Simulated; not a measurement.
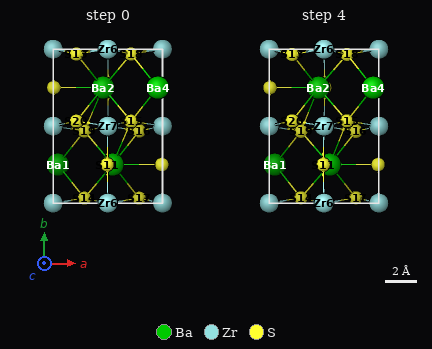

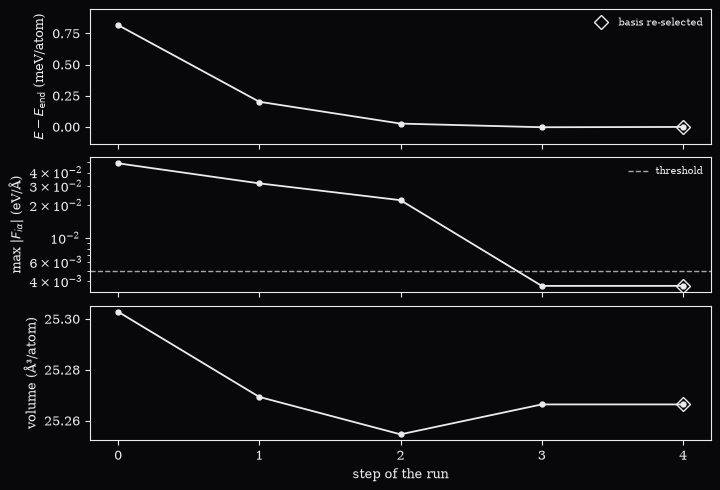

First and last geometry of a relaxation of a crystal of BaZrS$_{3}$ (built on the database structure type), with the history of the run. The picture is a ball-and-stick view of the cell of the calculation, seen along the c axis.

Computed with an electronic-structure code, DFT, PBE, plane waves, PAW. (plane-wave cutoff 420 eV; k-point mesh 4 × 2 × 4; occupations fermi dirac; smearing width 0.02 eV; no spin polarisation; cell and atoms relaxed; force threshold 0.005 eV/Å)

**What do the curves and the structures tell?**

It converged. Over 3 accepted moves (4 points after the start) the energy falls by 0.8 meV per atom. Largest force component: 0.049 eV/Å at the start, 0.0036 eV/Å at the end. Pressure: −0.03 GPa at the start and −0.01 GPa at the end. At 1 point the geometry stayed and the basis and grid were re-selected for the new cell (energy shift of less than 0.05 meV per atom at most each time). The largest moves relative to the cell, 0.063 Å, are those of Ba atoms. By element the largest moves are Ba 0.063 Å, S 0.040 Å. Zr stays in place. The volume changes by −0.1 %, with a 7.134 → 7.162 Å (+0.4 %), b 10.042 → 10.038 Å (0.0 %), c 7.064 → 7.029 Å (−0.5 %). Some distances before and after: Ba–S 3.947 → 4.036 Å, Ba–S 3.256 → 3.207 Å, Ba–S 3.417 → 3.384 Å, Ba–S 3.183 → 3.164 Å. Bond angles that change, for instance: Ba–S–Ba 168.6° → 166.2°, Ba–S–Ba 105.0° → 107.3°, Ba–S–Zr 106.0° → 108.3°. The space group stays Pnma (No. 62).

| step | E − E(0), meV/atom | largest force component, eV/Å | pressure, GPa | volume, Å³/atom | note |
| --- | --- | --- | --- | --- | --- |
| 0 | 0.00 | 0.0486 | -0.03 | 25.303 |  |
| 1 | -0.62 | 0.0318 | -0.01 | 25.269 |  |
| 2 | -0.79 | 0.0223 | 0.01 | 25.255 |  |
| 3 | -0.82 | 0.0036 | -0.01 | 25.266 |  |
| 4 | -0.82 | 0.0036 | -0.01 | 25.266 | same geometry, new basis |

The PBE relaxation behind this (20 atoms in its input) took 6.1 s of wall time on one NVIDIA H100 GPU, with 4 threads of AMD EPYC 7R13 (Zen 3). The host was shared, so the time is rough. The program was a development build.
